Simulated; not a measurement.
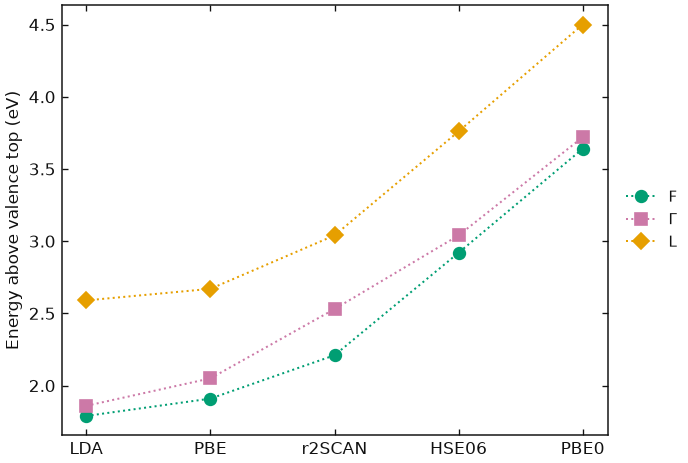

Lowest conduction level at each named k point, counted from the valence-band top at F, by several methods on one cell of Sr₂NCl, space group R-3m, 4 atoms in the primitive cell, relaxed with r2SCAN; a = 3.889 Å, c = 21.102 Å (hexagonal axes). All runs are without spin-orbit coupling and carry no moments. The names follow the standardised cell of this lattice; in reduced coordinates of the cell that was run, F is (0.5, 0, 0.5) and L is (0.5, 0, 0).

```csv
method,program,F (eV),Γ (eV),L (eV)
LDA,unnamed code,1.79,1.86,2.59
PBE,unnamed code,1.91,2.05,2.67
r2SCAN,unnamed code,2.21,2.53,3.04
HSE06,unnamed code,2.92,3.04,3.76
PBE0,unnamed code,3.64,3.72,4.50
```

Estimate the G0W0@r2SCAN values. It was run as: r2SCAN, built-in PAW set, 4×4×4 k mesh, 500 eV cutoff, fixed occupations, G0W0 with empty bands 346, screening cutoff 140 eV and frequency treatment contour deformation.

Answer. It starts from r2SCAN, whose row gives 2.21 eV at F. G0W0@r2SCAN gives 3.11 eV at F, 3.14 eV at Γ and 3.97 eV at L, which is +0.90 eV from r2SCAN at F.

Does G0W0@r2SCAN shift these levels rigidly from r2SCAN?

Answer. The shifts are +0.90 eV at F, +0.61 eV at Γ and +0.93 eV at L, and at points that aren't plotted +0.79 eV (Z): over the named points that both runs hold, a spread of 0.32 eV on a mean of 0.81 eV, so one shift doesn't describe them.

How do the methods rank at F?

Answer. From low to high: LDA 1.79, PBE 1.91, r2SCAN 2.21, HSE06 2.92, G0W0@r2SCAN 3.11, PBE0 3.64 eV.

Settings. LDA: built-in PAW set, 8×8×8 k mesh, 420 eV cutoff, fixed occupations. PBE: built-in PAW set, 8×8×8 k mesh, 420 eV cutoff, Fermi-Dirac smearing of 0.02 eV. r2SCAN: built-in PAW set, 8×8×8 k mesh, 500 eV cutoff, fixed occupations. HSE06: built-in PAW set, 6×6×6 k mesh, 420 eV cutoff, fixed occupations. PBE0: built-in PAW set, 6×6×6 k mesh, 420 eV cutoff, fixed occupations.

These are six of the 9 methods that were run on this cell. LDA, r2SCAN, HSE06, G0W0@r2SCAN and PBE0: the PAW data sets were made with another functional. LDA, GGA and most meta-GGA functionals understate gaps. HSE06 and PBE0: the k mesh is thin for exact exchange. G0W0@r2SCAN: the k mesh is coarse, so the values aren't converged. The names follow the standardised cell of this lattice; in reduced coordinates of the cell that was run, Z is (0.5, 0.5, 0.5). The GW values are at finite bands, cutoffs and mesh, short of the basis limit.

Cost: 6 timed runs behind this (inputs of 4 atoms) took 2.8 s to 7 min of wall time each (median 65 s), on 2 to 4 threads of Arm Neoverse V1 or Arm Neoverse V2. For example: PBE single point, 2.8 s on 4 threads; LDA single point, 3.5 s on 2 threads; r2SCAN single point, 7.2 s on 4 threads; HSE06 single point, 2 min on 4 threads; PBE0 single point, 2.9 min on 2 threads. Launch command of the longest: `dft run input.yaml --threads 2 --pin off --max-ram 3686MiB --backend cpu --events-out ev --progress --plain --runs-dir out`. The times give a sense of scale, and aren't a controlled comparison. The hosts were shared, so the times are rough. The program was a development build.
